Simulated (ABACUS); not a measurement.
## Run report: BeTe, band-structure run (part 3 of 3)

The same run, continued: BeTe (2 atoms in the cell); Kohn-Sham DFT of a periodic cell, PBE, spin-orbit coupling, PseudoDojo NC FR 0.4 PBE standard, no spin polarisation (ABACUS 3.10.1); cutoff 1360.57 eV, 5×5×5 k-mesh, fermi-dirac of 0.05 eV. The structure derives from an entry of the Crystallography Open Database.

Geometry of the input (Å; fractional positions):
```
0.0000  2.7700  2.7700
2.7700  0.0000  2.7700
2.7700  2.7700  0.0000
Te 0.7500  0.7500  0.7500
Be 0.0000  0.0000  0.0000
```

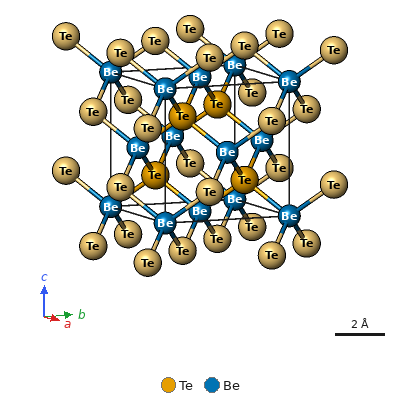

*The input geometry (ball-and-stick view of the cell 4 times as large as that of the calculation, set on its symmetry axes, seen slightly off an axis; neighbours outside the cell are drawn fainter).*

File mulliken.txt, continued:
```
Total Charge on atom:                 Te             16.3063
Total Magnetism on atom:              Te              0.0000              0.0000              0.0000


1                             Zeta of Be              Spin 1              Spin 2              Spin 3              Spin 4
s                                      0              2.0001              0.0000              0.0000              0.0000
s                                      1              0.4582              0.0000              0.0000              0.0000
s                                      2             -0.0160              0.0000              0.0000              0.0000
SUM OVER M+Zeta                                       2.4423              0.0000              0.0000              0.0000

pz                                     0              0.4171              0.0000              0.0000              0.0000
px                                     0              0.4171              0.0000              0.0000              0.0000
py                                     0              0.4171              0.0000              0.0000              0.0000
SUM OVER M                                            1.2514              0.0000              0.0000              0.0000
SUM OVER M+Zeta                                       1.2514              0.0000              0.0000              0.0000

SUM OVER M+Zeta+L                                     3.6937              0.0000              0.0000              0.0000

Total Charge on atom:                 Be              3.6937
Total Magnetism on atom:              Be              0.0000              0.0000              0.0000
```

Summary:

- outcome: converged
- space group (tolerance 0.01 Å): F-43m (216)
- electrons treated: 20
- free energy: −3232.0727 eV
- Fermi energy of the self-consistent step: 9.725 eV
- gap on the k-point mesh: 1.89 eV
- pressure: 6.23 GPa
- largest force (length of the vector): under 0.001 eV/Å

Points of doubt noted for this run: home made orbitals. The cell is under a pressure of 6.2 GPa at this level, so it is not at its volume of zero pressure.

Hardware used: 4 MPI ranks of Intel Xeon 6975P-C (Granite Rapids). The host was shared with other jobs.
